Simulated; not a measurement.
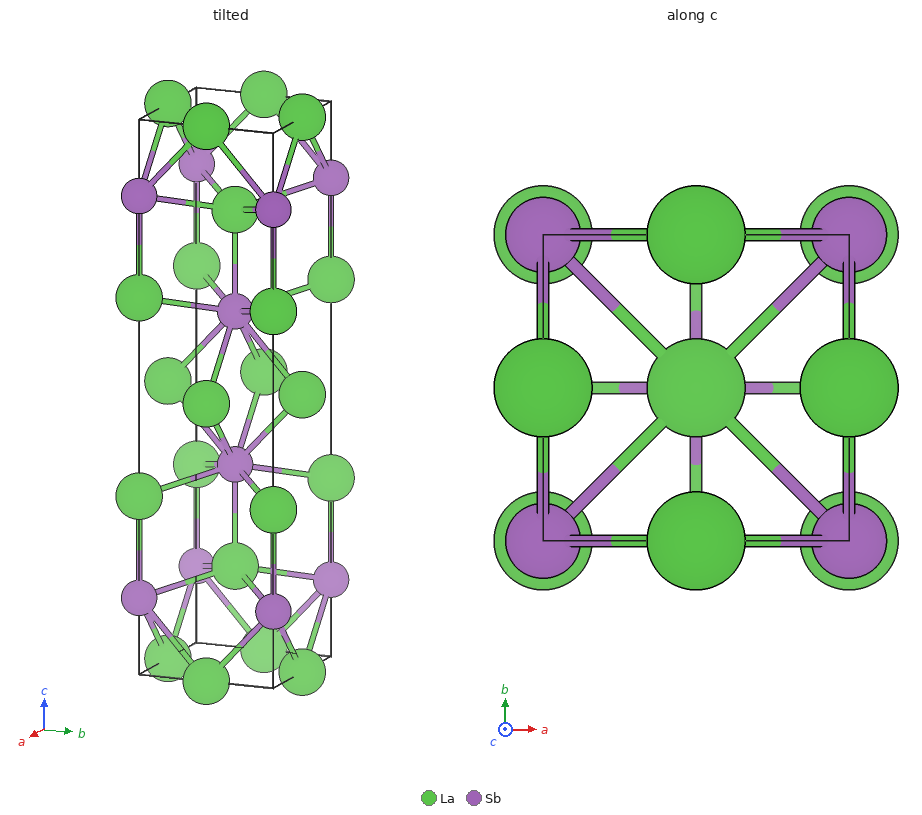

Shown here is a ball-and-stick view of the crystal, taken slightly off an axis and along the c axis. The parallelepiped is the conventional unit cell.

La₂Sb, space group I4/mmm (No. 139), a = 4.661 Å, b = 4.661 Å, c = 18.221 Å, α = 90.00°, β = 90.00°, γ = 90.00°. The structure comes from a structure as deposited in the Crystallography Open Database. Earlier steps of the study, as a rule a relaxation of our own, may have changed the cell and positions, so they can lie some per cent off the listed ones. A calculation with the program used it as input.

This one geometry was computed with an electronic-structure code (DFT, plane waves, PAW) at four levels of theory: PBE with spin-orbit coupling, r2SCAN, PBEsol and LDA.

Q: Which level gives the highest pressure at this volume, and what does that say about its equilibrium volume?

A: Highest: PBE with spin-orbit coupling (0.0 GPa) and r2SCAN (0.1 GPa), which points to the largest equilibrium volume. Lowest, with the smallest volume: LDA (-4.0 GPa). Levels within 0.5 GPa of each other can't be told apart.

Q: How does the band gap change with the level of theory?

A: All levels give a metal.

Q: Collect the results in a table.

A:
| level | cutoff (eV) | k-mesh of the run's cell | gap (eV) | pressure (GPa) |
| --- | --- | --- | --- | --- |
| PBE with spin-orbit coupling | 420 | 8×8×8 | metal | 0.0 |
| r2SCAN | 500 | 8×8×8 | metal | 0.1 |
| PBEsol | 420 | 8×8×8 | metal | -2.6 |
| LDA | 420 | 8×8×8 | metal | -4.0 |

Gaps are taken on the k-mesh, the band path or extra points of each run.

Wall time of the runs with 6 atoms in the input: PBEsol single point, 30 s; LDA single point, 30 s; r2SCAN single point, 80 s; PBE single point with spin-orbit coupling, 6.7 min. They ran on 4 threads of AMD EPYC (Zen 3). Launch command: `dft run input.yaml --threads 4 --pin off --max-ram 8192MiB --backend cpu --events-out ev --progress --plain --runs-dir out`. The times give a sense of scale, and aren't a controlled comparison. The hosts were shared, so the times are rough. The program was a development build.
